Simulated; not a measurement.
```cif
data_structure
_symmetry_space_group_name_H-M 'P 1'
_symmetry_Int_Tables_number 1
_cell_length_a 2.8627
_cell_length_b 4.2665
_cell_length_c 4.7714
_cell_angle_alpha 90.000
_cell_angle_beta 90.000
_cell_angle_gamma 90.000
_cell_volume 58.28
loop_
_atom_site_label
_atom_site_type_symbol
_atom_site_fract_x
_atom_site_fract_y
_atom_site_fract_z
_atom_site_occupancy
Al1 Al 0.00000 0.72315 0.99846 1
Al2 Al 0.50000 0.27685 0.49846 1
H1 H 0.00000 0.80606 0.48267 1
H2 H 0.50000 0.19394 0.98267 1
O1 O 0.00000 0.50196 0.65610 1
O2 O 0.50000 0.49804 0.15610 1
O3 O 0.00000 0.00106 0.35516 1
O4 O 0.50000 0.99894 0.85516 1
```

Space group Pmn2₁.

The calculation used an electronic-structure code, DFT PBE, scalar-relativistic, plane waves, PAW.

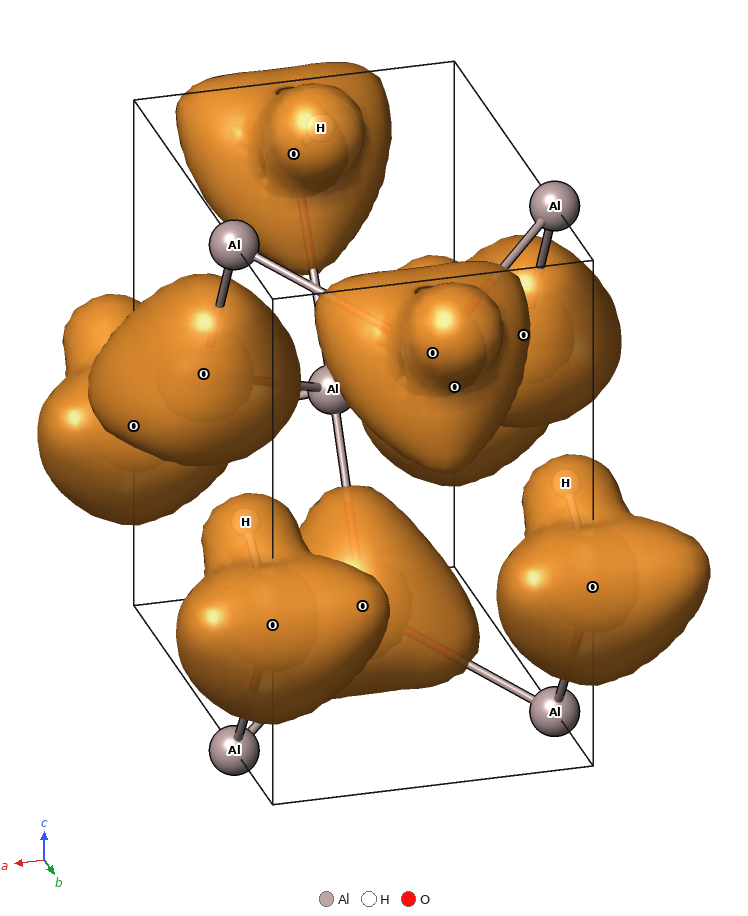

AlHO₂. Isosurface of the ELF at 0.75 (orange), seen at an oblique angle. Core shells and regions of very low density are left out. Sticks mark near contacts.

In a PAW calculation such maps are meaningful between the atoms, not at the nuclei.

Q: What do the ELF domains correspond to?

A: The ELF exceeds this value in two regions on O in which the atom's valence shell and bonds are merged and two joined regions spread over several atoms (H, O), in which their bonds and any lone pairs are merged, counted in one cell of 8 atoms. Any copies at cell faces, edges or corners count once. Profiles from the grid: O–H (1.03 Å): the ELF climbs to about 0.95 towards the hydrogen, as it does in any bond to H (a covalent bond by its length). Al–O (1.88 Å): the ELF peaks at about 0.85 in the valence shell of O, 0.7 Å from its nucleus, and is about 0.80 at the midpoint.

Q: Does the calculation give a band gap?

A: It is gapped, with a Kohn–Sham gap of 5.6 eV on the k-point mesh, an upper bound to the gap of this method.

Run time: the run behind this (8 atoms in its input) took 3.9 s (wall time) on 2 threads of Intel Xeon Platinum 8488C (Sapphire Rapids), with a peak memory of 0.45 GiB. Launch command: `dft run input.yaml --threads 2 --pin off --max-ram 5120MiB --backend cpu --events-out ev --progress --plain --runs-dir out`. The host was shared, so the time is rough. The program was a development build.
